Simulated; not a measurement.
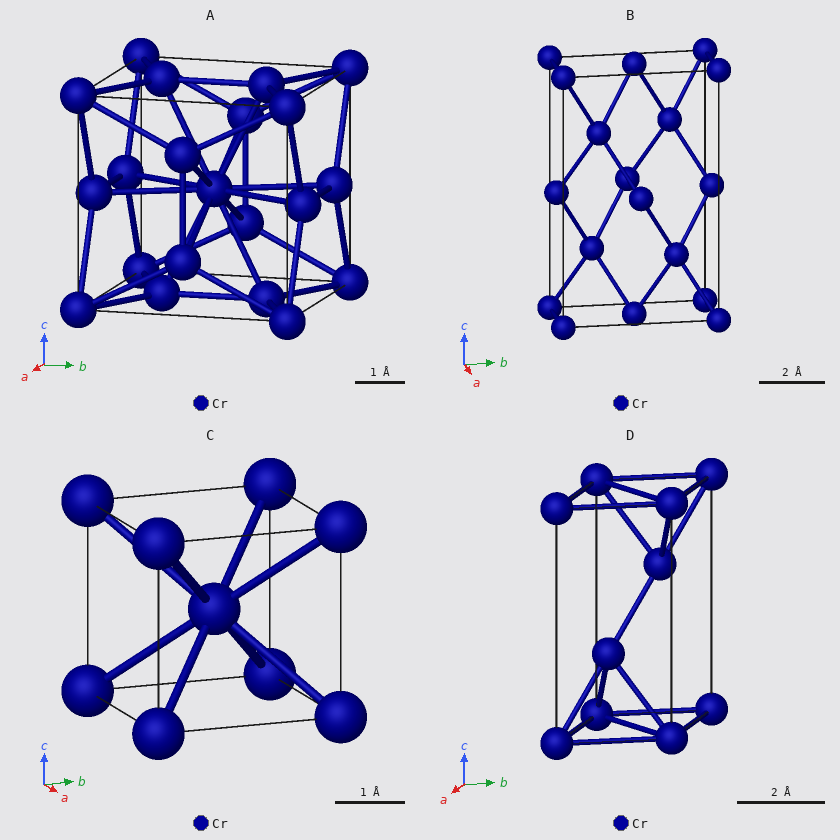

Four structures of Cr, each relaxed to rest (conventional cells in solid outline, small ones repeated, each panel with its own scale). Method: DFT PBE, scalar-relativistic, plane waves, PAW, without spin polarisation (spin-restricted runs, not always the ground states).

**Name the structure in each panel.**

A: β-tungsten (A15) type, Pm-3n; B: 8 atoms a cell on a face-centred orthorhombic lattice, Fddd; C: body-centred cubic (W type), Im-3m; D: 3 atoms a cell on a rhombohedral (trigonal R) lattice, R-3m.

**Which of these is lowest in energy, and how far above it do the others lie?**

C, then A (+66 meV/atom), B (+196 meV/atom) and D (+343 meV/atom), energies at zero smearing.

**Collect the results in a table.**

| panel | structure | E − E(lowest) (meV/atom) | volume (Å³/atom) | gap (eV) |
| --- | --- | --- | --- | --- |
| C | Im-3m | 0 | 11.5 | metal |
| A | Pm-3n | 66 | 11.7 | metal |
| B | Fddd | 196 | 11.8 | metal |
| D | R-3m | 343 | 11.9 | metal |

Some of these may be structure types tried for this composition rather than known phases, and the most stable form need not be among them. Gaps are taken on the k-mesh, the band path or extra points of each run.

Timing: 4 timed runs behind this (PBE cell relaxation) took 7.5 s to 3.5 min of wall time each, on one thread of Arm Neoverse V2 (where recorded). Some hosts were shared, so the times are rough. The program was a development build.
